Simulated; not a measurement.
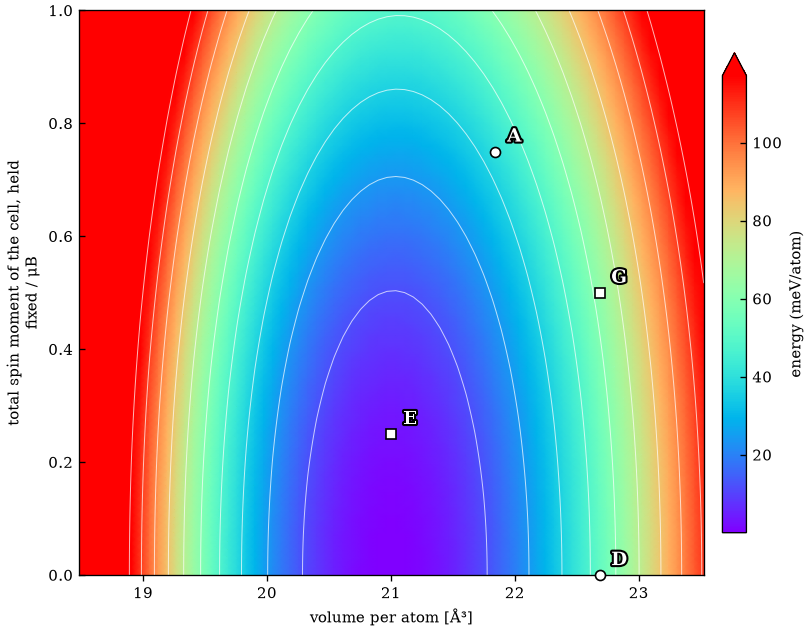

TePt (P6_3/mmc, No. 194; 4 atoms in the cell). 
- The energy is mapped over volume and a fixed ferromagnetic moment.
- Coordinates scanned: (1) volume per atom; (2) total spin moment of the cell, held fixed.
- Nothing is relaxed (shape and fractional coordinates fixed).
- The grid has 7 × 9 points.
- Points are written as (first, second).
- All energies are given in meV/atom relative to the lowest grid point.
- The moment is held fixed and parallel; antiferromagnetic orders weren't tried.
- All numbers below come from an electronic-structure code, DFT LDA, scalar-relativistic, plane waves, PAW. Settings: cutoff 420 eV, k-mesh 12×12×8 in the order of the run's cell vectors, gaussian smearing 0.15 eV.

The picture shows a smooth colour map with a few white contour lines, one colour for all values above the top of the scale, lettered points. Between grid points the surface is interpolated.

### Rank the lettered points by energy, lowest first.

E (2.9 meV/atom), A (40 meV/atom), D (52 meV/atom), G (63 meV/atom).

### What kind of point is each of A, G: minimum, saddle, maximum or slope?

A: on a slope; G: on a slope. (In these two coordinates alone; a stationary point may lie a little off the grid point.)

PAW datasets: the set soft_1.

Cost: the run behind this (4 atoms in its input) needed 23 min (wall time) on 4 threads of Arm Neoverse N1. Launch command: `dft run input.yaml --threads 4 --pin off --max-ram 8192MiB --backend cpu --events-out ev --progress --plain --runs-dir out`. The host was shared, so the time is rough. The program was a development build.
